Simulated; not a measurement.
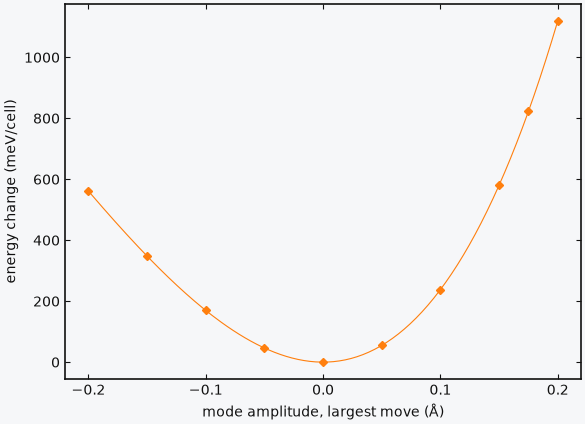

The figure shows the energy change against mode amplitude for GaP, space group F-43m (No. 216).

Structure:
```yaml
crystal:
  lattice:
    - [0.00000, -2.72525, -2.72525]
    - [0.00000, 2.72525, -2.72525]
    - [5.45050, 0.00000, 0.00000]
  atoms:
    - { symbol: Ga, position: [0.50000, 0.50000, 0.50000] }
    - { symbol: Ga, position: [0.00000, 0.00000, 0.00000] }
    - { symbol: P, position: [0.00000, 0.50000, 0.25000] }
    - { symbol: P, position: [0.50000, 0.00000, 0.75000] }
```

Displacement pattern for amplitude 1 (x, y, z for each atom, in the order of the cell):
```csv
atom,x,y,z
Ga1,-0.26,-0.26,-0.26
Ga2,-0.26,-0.26,-0.26
P3,0.58,0.58,0.58
P4,0.58,0.58,0.58
```

Computed with an electronic-structure code: a normal mode of the cell frozen into a crystal at growing amplitude, by plane-wave density functional theory with PAW datasets, free energies less that of the undisturbed cell, pressure positive in compression; scalar-relativistic. Level: LDA, no spin polarisation.

wave cutoff 420 eV; k mesh 8×8×6; occupations Gaussian; smearing width 0.05 eV; k shift (0, 0, 0) (mesh steps); start as given.

From this curve and the settings, what does the calculation give for the force along the mode, pressure and gap on the k mesh at the same points?

The force along the mode falls from 4.5 eV/Å at mode amplitude −0.200 Å to −13.0 eV/Å at 0.200 Å, and changes sign near 0.000 Å. The pressure goes from −0.932 GPa at mode amplitude −0.200 Å to 1.538 GPa at 0.200 Å, not monotonically, with a low of −2.744 GPa at 0.000 Å, and changes sign near 0.165 Å. The gap on the k mesh stays open and runs from 0.347 eV at mode amplitude −0.200 Å to 0.520 eV at 0.200 Å, with its largest value, 1.441 eV, at 0.000 Å.

| mode amplitude, largest move (Å) | force along the mode (eV/Å) | pressure (GPa) | gap on the k mesh (eV) |
| --- | --- | --- | --- |
| −0.200 | 4.5 | −0.932 | 0.347 |
| −0.150 | 4.0 | −1.591 | 0.534 |
| −0.100 | 3.1 | −2.168 | 0.794 |
| −0.050 | 1.8 | −2.583 | 1.122 |
| 0.000 | 0.0 | −2.744 | 1.441 |
| 0.050 | −2.3 | −2.545 | 1.287 |
| 0.100 | −5.1 | −1.863 | 1.058 |
| 0.150 | −8.7 | −0.556 | 0.789 |
| 0.175 | −10.7 | 0.381 | 0.654 |
| 0.200 | −13.0 | 1.538 | 0.520 |

Keep in mind: reference crystal is not relaxed.

Cost: 10 of the runs behind this (LDA single point; inputs of 4 atoms) took 3 to 6.6 s of wall time each (median 5.1 s), on 2 threads of Intel Xeon 6975P-C (Granite Rapids). Launch command: `dft run input.yaml --threads 2 --pin off --max-ram 5120MiB --backend cpu --events-out ev --progress --plain --runs-dir out`. The hosts were shared, and the program was a development build.
